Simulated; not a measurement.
The input:

```
crystal:
  lattice:
    - [7.6671877233, 0.0, 0.0]
    - [-3.8335938617, 6.639979344, 0.0]
    - [0.0, 0.0, 25.9382616316]
  atoms:
    - { symbol: Si, position: [0.6666666667, 0.3333333333, 0.3084246783] }
    - { symbol: Si, position: [0.6666666667, 0.8333333333, 0.3084246783] }
    - { symbol: Si, position: [0.1666666667, 0.3333333333, 0.3084246783] }
    - { symbol: Si, position: [0.1666666667, 0.8333333333, 0.3084246783] }
    - { symbol: Si, position: [0.5, 0.5, 0.3385935879] }
    - { symbol: Si, position: [0.5, 0.0, 0.3385935879] }
    - { symbol: Si, position: [0.0, 0.5, 0.3385935879] }
    - { symbol: Si, position: [0.0, 0.0, 0.3385935879] }
    - { symbol: Si, position: [0.0, 0.5, 0.4291003167] }
    - { symbol: Si, position: [0.0, 0.0, 0.4291003167] }
    - { symbol: Si, position: [0.5, 0.5, 0.4291003167] }
    - { symbol: Si, position: [0.5, 0.0, 0.4291003167] }
    - { symbol: Si, position: [0.8333333333, 0.6666666667, 0.4583435563] }
    - { symbol: Si, position: [0.8333333333, 0.1666666667, 0.4583435563] }
    - { symbol: Si, position: [0.3333333333, 0.6666666667, 0.4583435563] }
    - { symbol: Si, position: [0.3333333333, 0.1666666667, 0.4583435563] }
    - { symbol: Si, position: [0.3333333333, 0.6666666667, 0.5514406926] }
    - { symbol: Si, position: [0.3333333333, 0.1666666667, 0.5514406926] }
    - { symbol: Si, position: [0.8333333333, 0.6666666667, 0.5514406926] }
    - { symbol: Si, position: [0.8333333333, 0.1666666667, 0.5514406926] }
    - { symbol: Si, position: [0.1666666667, 0.8333333333, 0.5777785289] }
    - { symbol: Si, position: [0.1666666667, 0.3333333333, 0.5777785289] }
    - { symbol: Si, position: [0.6666666667, 0.8333333333, 0.5777785289] }
    - { symbol: Si, position: [0.6666666667, 0.3333333333, 0.5777785289] }
    - { symbol: O, position: [0.5691313684, 0.381835935, 0.6822766652] }
    - { symbol: H, position: [0.6666666667, 0.3333333333, 0.6795586727] }
    - { symbol: H, position: [0.6088201785, 0.4643107984, 0.7140829601] }
basis:
  ecutwfc: 420
kpoints:
  mp_grid: { grid: [3, 3, 1] }
hamiltonian:
  xc: pbe
  dispersion: d3bj
scf:
  occupations: { method: gaussian, width: 0.05 }
output:
  forces: true
  eigenvalues: true
  write_density: true
  write_potential: true
  elf: true
  volumetric_format: npy
relax:
  adjacent_minimum: "off"
  f_tol: 0.04
  max_steps: 100
  constraints: [{ sites: [0, 1, 2, 3, 4, 5, 6, 7, 8, 9, 10, 11] }]
efield:
  axis: 3
  dipole_correction: true
  ramp_width: 0.04
```

Run as:
```bash
dft run input.yaml --threads 2 --pin off --max-ram 5120MiB --backend cpu --events-out ev --progress --plain --runs-dir out
```

What does the potential across the slab give for the work function?

The work function is 4.20 eV at the right face and 4.74 eV at the left. The vacuum level is 0.55 eV higher at the left than at the right, so the slab carries a dipole along its normal; the ramp in the vacuum, at or near the edge of the plot, is the dipole correction that keeps each side flat. The outermost atoms are 8.7 Å apart, which leaves 17.2 Å of vacuum in a cell 25.9 Å high.

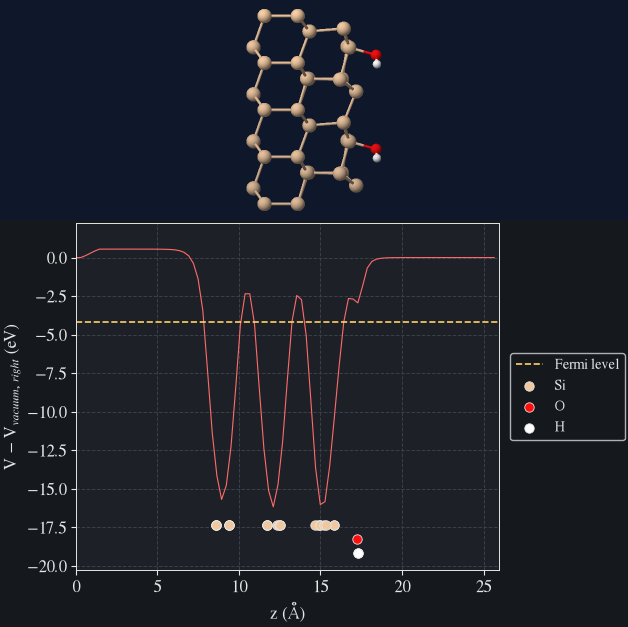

Plane-averaged electrostatic potential energy of an electron across the slab; circles at the bottom mark the heights of the atoms (positions after relaxation). The structure is drawn too.

Cost: the PBE+D3(BJ) relaxation behind this (27 atoms in its input) needed 17 min (wall time) on 2 threads of Arm Neoverse V1, with a peak memory of 1.7 GiB. The host was shared, and the program was a development build.
